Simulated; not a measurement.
AlN (slab)

```yaml
crystal:
  lattice:
    - [3.11369, 0.00000, 0.00000]
    - [-1.55685, 5.66619, 0.00000]
    - [0.00000, 0.00000, 26.46275]
  atoms:
    - { symbol: N, position: [0.30144, 0.60287, 0.29498] }
    - { symbol: Al, position: [0.85887, 0.71774, 0.32115] }
    - { symbol: Al, position: [0.16637, 0.33275, 0.33928] }
    - { symbol: N, position: [0.71966, 0.43932, 0.36784] }
    - { symbol: N, position: [0.00132, 0.00265, 0.36282] }
    - { symbol: Al, position: [0.50380, 0.00760, 0.40583] }
    - { symbol: Al, position: [0.76977, 0.53955, 0.43231] }
    - { symbol: N, position: [0.35821, 0.71642, 0.44768] }
    - { symbol: N, position: [0.61640, 0.23281, 0.46317] }
    - { symbol: Al, position: [0.10984, 0.21969, 0.50223] }
    - { symbol: Al, position: [0.38582, 0.77161, 0.51724] }
    - { symbol: N, position: [0.96530, 0.93059, 0.53906] }
    - { symbol: N, position: [0.23467, 0.46935, 0.55163] }
    - { symbol: Al, position: [0.72726, 0.45454, 0.59082] }
    - { symbol: Al, position: [0.99867, 0.99728, 0.60808] }
    - { symbol: N, position: [0.58000, 0.15994, 0.62795] }
    - { symbol: N, position: [0.85006, 0.70025, 0.64193] }
    - { symbol: Al, position: [0.33235, 0.66484, 0.68005] }
    - { symbol: Al, position: [0.62999, 0.25989, 0.69615] }
    - { symbol: N, position: [0.19558, 0.39106, 0.71556] }
```

The SCF solution may not be the lowest one.

Theory: DFT PBEsol, scalar-relativistic, plane waves, PAW.

> Predict the valence pseudo-density and electron localisation function between the atoms.

Al–N (1.87 Å): ρ is about 0.71 e/Å³ halfway; the ELF peaks at about 0.90 between the atoms.

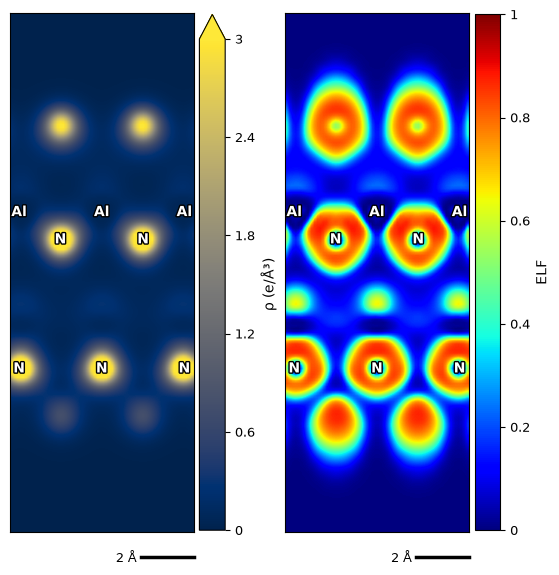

Computed valence pseudo-density and electron localisation function on the (010) plane of the calculation cell, a cut from vacuum to vacuum, in this order. Atoms just off the plane (N, 0.4 Å away and Al, 0.5 Å away) can leave unmarked features too.

Core electrons are frozen (PAW), and the valence fields are smoothed inside the atomic spheres.

The PBEsol relaxation behind this (20 atoms in its input) took 12 min of wall time on 2 threads of Arm Neoverse V2, with a peak memory of 1 GiB. Command: `dft run input.yaml --threads 2 --pin off --max-ram 5120MiB --backend cpu --events-out ev --progress --plain --runs-dir out`. The host was shared, so the time is rough. The program was a development build.
